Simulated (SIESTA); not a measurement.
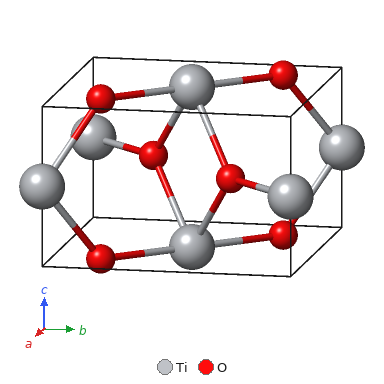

System: TiO₂, space group P4_2/mnm (No. 136). The picture shows the conventional cell.

Structure:
```xyz
6
Lattice="4.5998 0.0000 0.0000 0.0000 4.5998 0.0000 0.0000 0.0000 2.9592" Properties=species:S:1:pos:R:3 pbc="T T T"
Ti    0.0000    0.0000    1.4796
Ti    2.2999    2.2999    0.0000
O     1.3998    1.3998    1.4796
O     0.9001    3.6997    0.0000
O     3.6997    0.9001    0.0000
O     3.2000    3.2000    1.4796
```

Calculation (SIESTA 5.4.2): DFT in numerical atomic orbitals with pseudopotentials, no spin polarisation; energies at scaled volumes of the given cell, shape and fractions fixed, counted from the fit's minimum, third-order Birch-Murnaghan fit. Level: PBEsol.

- k mesh: 4×4×7
- occupations: Fermi–Dirac
- smearing width: 0.05 eV
- potentials: PseudoDojo 0.4 standard, converted to PSML, two zetas on semicore shells
- program settings: basis DZP, mesh cutoff 800 Ry

What does the calculation give for the energy and pressure against volume? The volume takes the values 9.81, 10.02, 10.23, 10.44, 10.64, 10.85, 11.06 Å³/atom.

A third-order Birch–Murnaghan fit gives V0 = 10.46 Å³/atom, B0 = 242 GPa and B′ = 4.3. The energy is 33.66 meV/atom at volume 9.81 Å³/atom and 23.98 meV/atom at 11.06 Å³/atom; the lowest computed point is at volume 10.44 Å³/atom (0.02 meV/atom). The pressure falls from 17.63 GPa at volume 9.81 Å³/atom to −12.07 GPa at 11.06 Å³/atom, and changes sign near 10.46 Å³/atom.

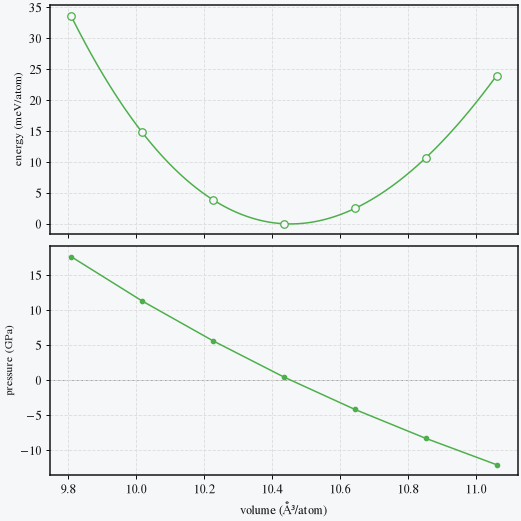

Note: mulliken charges mean little with such far-reaching orbitals; the atomic fractions, and in a volume scan the shape, are frozen while scaling, which makes layered, chain and framework solids too stiff.

The PBEsol equation of state behind this (6 atoms in its input) took 11 min of wall time on one thread of Intel Xeon Platinum 8488C (Sapphire Rapids). The host was shared, so the time is rough.
